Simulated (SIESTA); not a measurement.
# Energy of TiPd along an even scaling of the cell

System: TiPd (Pm-3m, 2 atoms in the cell).
Method: Kohn-Sham DFT of a periodic cell, PBEsol, PseudoDojo 0.4 standard, converted to PSML, no spin polarisation (SIESTA 5.4.2).

The 7 runs differ only in the geometry, by an even scaling of the cell at fixed fractional positions. The structure derives from an entry of the Crystallography Open Database.

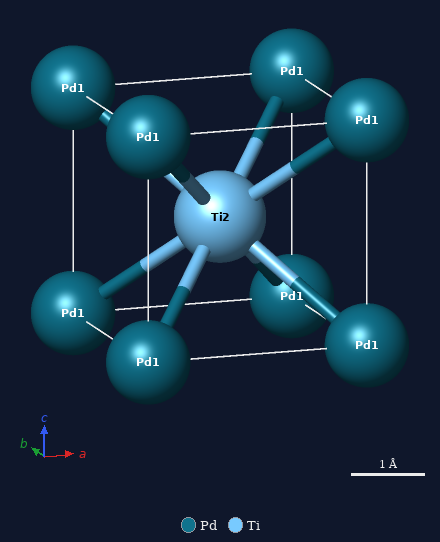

Figure 1. The structure of run 4 (ball-and-stick view of the cell of the calculation, seen slightly off an axis; atoms are numbered from 1 in the order of the input). An atom can appear more than once, as a periodic image.

**Input of run 4**
```
SystemName                      TiPd
SystemLabel                     TiPd
NumberOfSpecies                 2
NumberOfAtoms                   2
%block ChemicalSpeciesLabel
  1  46 Pd
  2  22 Ti
%endblock ChemicalSpeciesLabel

LatticeConstant                 1.0 Ang
%block LatticeVectors
     3.1800000000     0.0000000000     0.0000000000
     0.0000000000     3.1800000000     0.0000000000
     0.0000000000     0.0000000000     3.1800000000
%endblock LatticeVectors
AtomicCoordinatesFormat         Fractional
%block AtomicCoordinatesAndAtomicSpecies
     0.0000000000     0.0000000000     0.0000000000  1  Pd
     0.5000000000     0.5000000000     0.5000000000  2  Ti
%endblock AtomicCoordinatesAndAtomicSpecies

%block kgrid.MonkhorstPack
    8   0   0  0.0
    0   8   0  0.0
    0   0   8  0.0
%endblock kgrid.MonkhorstPack
XC.Functional                   GGA
XC.Authors                      PBEsol
PAO.BasisSize                   DZP
PAO.EnergyShift                 0.003 Ry
Mesh.Cutoff                     800 Ry
OccupationFunction              FD
ElectronicTemperature           0.05 eV
MaxSCFIterations                120
SCF.MustConverge                false
SCF.Mixer.Method                Pulay
SCF.Mixer.Weight                0.25
SCF.Mixer.History               8
SCF.DM.Tolerance                5.0e-05
SCF.H.Tolerance                 1.0e-03 eV
WriteForces                     true
Charge.Mulliken                 end
%block PAO.Basis
  Pd 5
  n=4 0 2
    2.827 0.000
  n=5 0 2
    8.651 0.000
  n=4 1 2
    3.241 0.000
  n=5 1 1
    8.651
  n=4 2 2
    5.842 0.000
  Ti 5
  n=3 0 2
    3.151 0.000
  n=4 0 2
    8.703 0.000
  n=3 1 2
    3.568 0.000
  n=4 1 1
    8.703
  n=3 2 2
    6.267 0.000
%endblock PAO.Basis
```

Command:
```bash
siesta TiPd.fdf > TiPd.out 2>&1
```

Run 2 differs from it as follows:
```diff
-     3.1800000000     0.0000000000     0.0000000000
-     0.0000000000     3.1800000000     0.0000000000
-     0.0000000000     0.0000000000     3.1800000000
+     3.1370217585     0.0000000000     0.0000000000
+     0.0000000000     3.1370217585     0.0000000000
+     0.0000000000     0.0000000000     3.1370217585
```

**Results, with one run withheld**

```csv
run,volume per atom (Å³),"free energy per atom, from the lowest run given (meV)",pressure (GPa)
1,15.114,0.00,3.39
2,15.436,?,?
3,15.757,1.21,−3.80
4,16.079,11.97,−6.76
5,16.400,28.37,−9.52
6,16.722,49.72,−11.76
7,17.043,75.49,−13.86
```

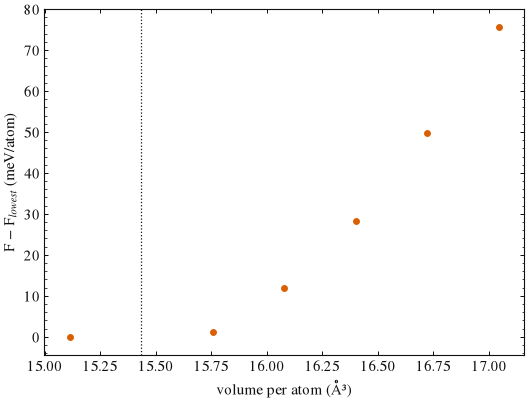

Figure 2. Free energy per atom of the runs given; the dotted line marks run 2.

What should run 2 give?

A cubic polynomial in V^(−2/3) (the Birch–Murnaghan form), fitted to the 6 runs given, misses them by at most 0.04 meV per atom. With x = V^(−2/3) − 0.15642 Å⁻², it reads F = 15.804 − 7313.8 x + 6.9449e+05 x² + 2.5571e+06 x³ (meV per atom). At run 2 it gives −3.05 meV per atom, and the run itself gives −2.89. The slope of the fit gives a pressure −dF/dV of −0.39 GPa there, and the run prints −0.36 GPa. The fit has its minimum at 15.402 Å³ per atom, where V d²F/dV² gives 177 GPa: the bulk modulus at this level, since symmetry fixes the shape and the positions.

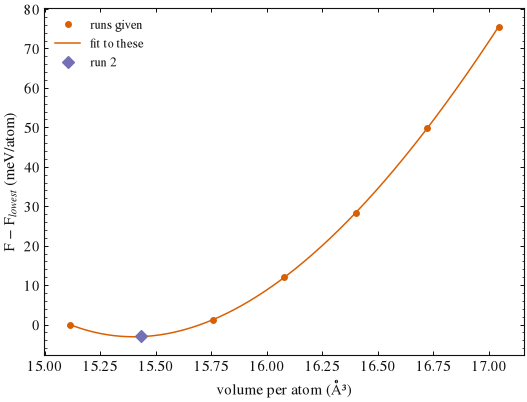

Figure 3. The fit and the withheld run.

**Some lines of the output (run 2)**
```
[...]
outcell: Cell volume (Ang**3)        :     30.8711
stepf: Fermi-Dirac step function
siesta: Etot    =     -5279.698935
siesta: FreeEng =     -5279.710183
        iscf     Eharris(eV)        E_KS(eV)     FreeEng(eV)     dDmax    Ef(eV) dHmax(eV)
siesta: E_KS(eV) =            -5283.7708
siesta: E_KS - E_eggbox =     -5283.7708
siesta: Etot    =     -5283.770841
siesta: FreeEng =     -5283.799580
siesta:         Fermi =      -6.705592
siesta: Cell volume =         30.871135 Ang**3
    Orbital volume contribution        =           2.914172 eV
```

Notes: Points of doubt noted for this run: mulliken charges of long orbitals. With a small basis of atomic orbitals these values can differ much from converged plane-wave results.

Timing: 7 timed runs behind this (PBEsol single point; inputs of 2 atoms) took 63 to 83 s of wall time each (median 76 s), on one thread of Arm Neoverse V2. The hosts were shared, so the times are rough.
